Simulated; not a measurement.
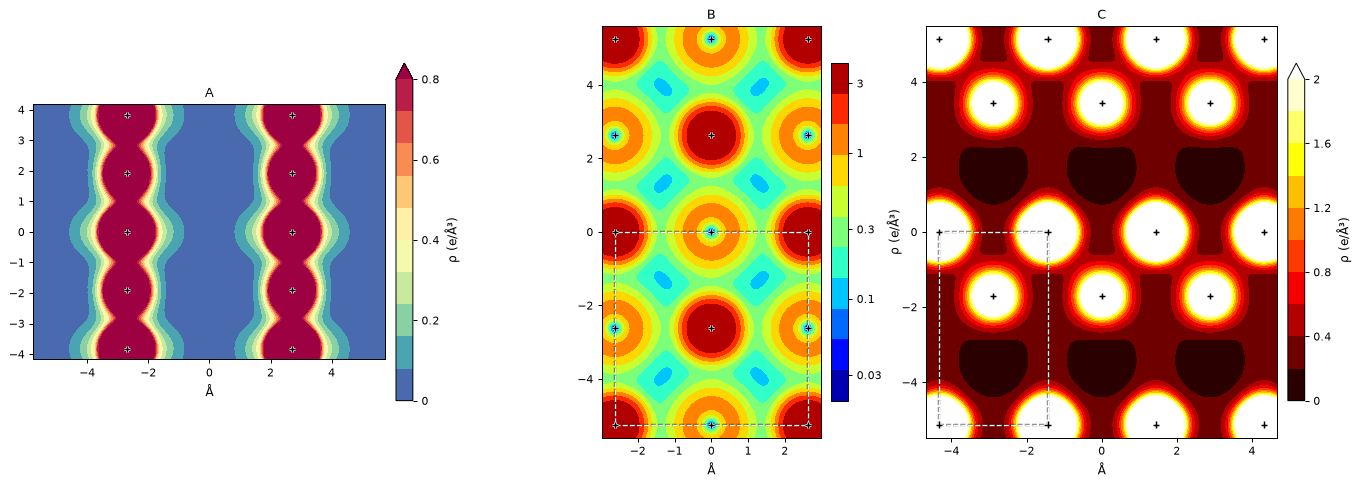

The valence pseudo-density of 3 systems, each on a plane through atoms (crosses mark nuclei in the plane).

Theory: DFT PBE, scalar-relativistic, plane waves, PAW.

System 1: NbN, the (110) plane of the conventional cell. Space group P-6m2.

System 2: ZrS, the (010) plane of the conventional cell. Space group Fm-3m.

```yaml
crystal:
  lattice:
    - [5.25000, 0.00000, 0.00000]
    - [0.00000, 5.25000, 0.00000]
    - [0.00000, 0.00000, 5.25000]
  atoms:
    - { symbol: Zr, position: [0.00000, 0.00000, 0.00000] }
    - { symbol: Zr, position: [0.50000, 0.50000, 0.00000] }
    - { symbol: Zr, position: [0.50000, 0.00000, 0.50000] }
    - { symbol: Zr, position: [0.00000, 0.50000, 0.50000] }
    - { symbol: S, position: [0.50000, 0.00000, 0.00000] }
    - { symbol: S, position: [0.00000, 0.50000, 0.00000] }
    - { symbol: S, position: [0.00000, 0.00000, 0.50000] }
    - { symbol: S, position: [0.50000, 0.50000, 0.50000] }
```

System 3: WO3, the (101̄) plane of the calculation cell. Space group Pm-3m; a structure from a database of computed crystals, not necessarily the ambient phase.

```xyz
8
Lattice="-3.8261 3.8261 0.0000 0.0000 3.8261 -3.8261 -3.8261 0.0000 -3.8261" Properties=species:S:1:pos:R:3 pbc="T T T"
W    -3.8261    3.8261   -3.8261
W     0.0000    0.0000    0.0000
O    -3.8261    3.8261   -5.7392
O    -3.8261    3.8261   -1.9131
O    -3.8261    1.9131   -3.8261
O    -3.8261    5.7392   -3.8261
O    -1.9131    3.8261   -3.8261
O    -5.7392    3.8261   -3.8261
```

> Match each panel to its system.

Panel A is system 3, WO3: the plane holds W and O. W–O (1.91 Å): ρ is about 1.1 e/Å³ halfway. Panel B is system 2, ZrS: the plane holds Zr and S. Zr–S (2.62 Å): the density is about 0.34 e/Å³ at the midpoint. Panel C is system 1, NbN: the plane holds Nb and N. Nb–N (2.24 Å): ρ at the midpoint is about 0.53 e/Å³.

Wall time of the runs: PBE single point (2 runs, 2 to 8 atoms), 0.52 to 4.4 s each on 1 to 4 threads of Arm Neoverse V2; PBE cell relaxation (2 atoms), 79 s on one thread of Intel Xeon at 2.5 GHz (Skylake/Cascade Lake). Launch command of the longest: `dft run input.yaml --threads 1 --pin off --max-ram 2560MiB --backend cpu --events-out ev --progress --plain --runs-dir out`. The times give a sense of scale, and aren't a controlled comparison. The hosts were shared, so the times are rough. The program was a development build.
